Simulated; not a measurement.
```
Al Cr
1.0
     2.93078    0.00000    0.00000
     0.00000    2.93078    0.00000
     0.00000    0.00000    8.62568
Al Cr
2 4
Cartesian
  0.0000 0.0000 0.0000
  1.4654 1.4654 4.3128
  0.0000 0.0000 2.7213
  1.4654 1.4654 7.0342
  0.0000 0.0000 5.9044
  1.4654 1.4654 1.5915
```

Space group I4/mmm; a structure from a database of computed crystals, not necessarily the ambient phase; computed pressure about 4 GPa in this cell; the program warned that a starting moment wasn't kept; spin-polarised, but the moments vanished.

All numbers below come from DFT, PBE, PAW with the program's default frozen-core files, scalar-relativistic.

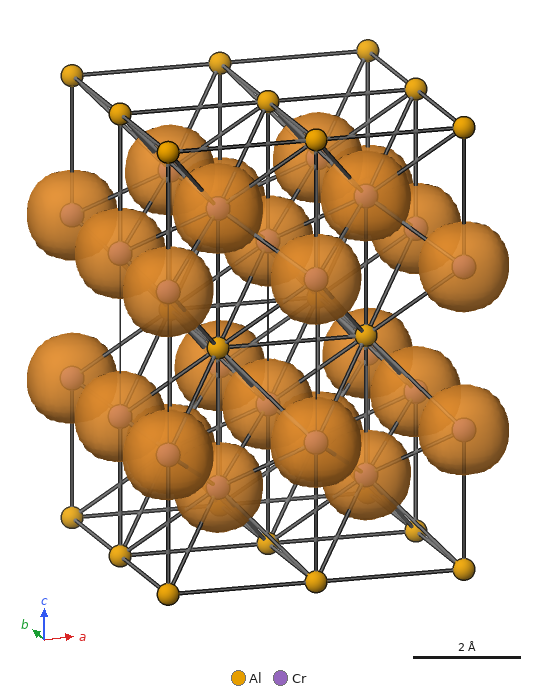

AlCr$_{2}$. Isosurface of the valence charge density (pseudo) at 0.8 e/Å³ (orange), seen slightly off an axis. Sticks mark near contacts.

### Which contacts does the surface bridge?

At this value the density breaks into separate islands; it holds about 70 % of the electrons treated as valence (semicore included). It bridges none of the near contacts. It is pinched off along the sampled Cr–Cr (2.36 Å), Al–Cr (2.61 Å), Al–Al (2.93 Å) and Al–Cr (2.72 Å) contacts. On the grid the lowest density along these lines, outside the cores, is 0.47 e/Å³ (Cr–Cr, 2.36 Å), 0.25 e/Å³ (Al–Cr, 2.61 Å), 0.22 e/Å³ (Al–Al, 2.93 Å) and 0.27 e/Å³ (Al–Cr, 2.72 Å).

### Does the calculation give a band gap?

It has no gap at the Fermi level in this calculation.

The run behind this (3 atoms in its input) took 19 s of wall time on 2 threads of AMD EPYC 7R43 (Zen 3), with a peak memory of 0.53 GiB. Launch command: `dft run input.yaml --threads 2 --pin off --max-ram 6144MiB --backend cpu --events-out ev --progress --plain --runs-dir out`. The host was shared, so the time is rough. The program was a development build.
